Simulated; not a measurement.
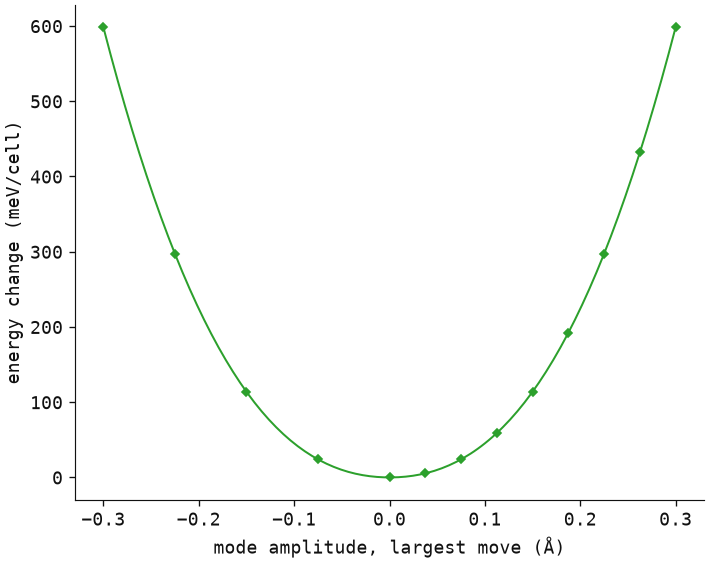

The figure shows the energy change against mode amplitude.

Method: a normal mode of the cell frozen into a crystal at growing amplitude, by plane-wave density functional theory with PAW datasets, free energies less that of the undisturbed cell, pressure positive in compression; scalar-relativistic. Level: PBE, no spin polarisation.

Q: For which of these solids was it computed?
A. P, Cmce (No. 64), 21.3 Å³/atom
B. Sn, I4_1/amd (No. 141), 28.4 Å³/atom
C. MgO, Fm-3m (No. 225), 9.7 Å³/atom
D. TaSi₂, P6_222 (No. 180), 14.7 Å³/atom

A: A, P: energy change from 0.0 meV/cell to 598.5 meV/cell. The others give: TaSi₂, energy change from 0.0 meV/cell to 736.6 meV/cell; Sn, energy change from 0.0 meV/cell to 99.9 meV/cell; MgO, energy change from 0.0 meV/cell to 235.6 meV/cell.

For MgO, limits of the calculation: reference crystal is not relaxed.

Time and hardware: 29 of the runs behind this (PBE single point; inputs of 2 to 9 atoms) needed 1.2 s to 2 min of wall time each (median 21 s), on 1 to 2 threads of various AMD EPYC and Intel Xeon processors. The hosts were shared, so the times are rough. The program was a development build.
